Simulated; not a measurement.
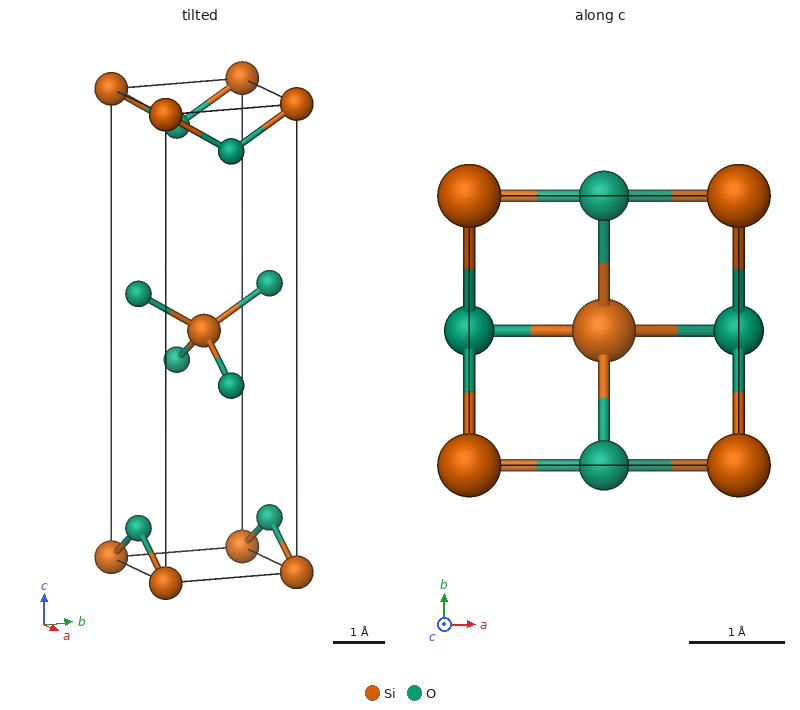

This ball-and-stick model is shown slightly off an axis and along the c axis. The conventional unit cell is outlined; an atom on or near a face, edge or corner is repeated at each equivalent position.

SiO$_{2}$, space group P4_2/nmc (No. 137), a = 2.84 Å, b = 2.84 Å, c = 9.55 Å, α = 90.00°, β = 90.00°, γ = 90.00°.

Setup: DFT PBE, scalar-relativistic, plane waves, PAW; 420 eV cutoff, 8×8×4 k-mesh, Gaussian smearing of 0.02 eV, no spin polarisation.

**What is the electronic character?**

An insulator at this level, with a gap of 5.03 eV on the k-mesh (the true edges may lie between mesh points, so the gap can be somewhat smaller).

The structure comes from a structure listed in the Materials Project, with elements exchanged, so it need not be a known form of the compound. Relaxation method: DFT PBE, scalar-relativistic, plane waves, PAW.

Run time: the PBE cell relaxation behind this (6 atoms in its input) took 36 s on 2 threads of Intel Xeon Platinum 8375C (Ice Lake), with a peak memory of 0.44 GiB. The host was shared, so the time is rough. The program was a development build.
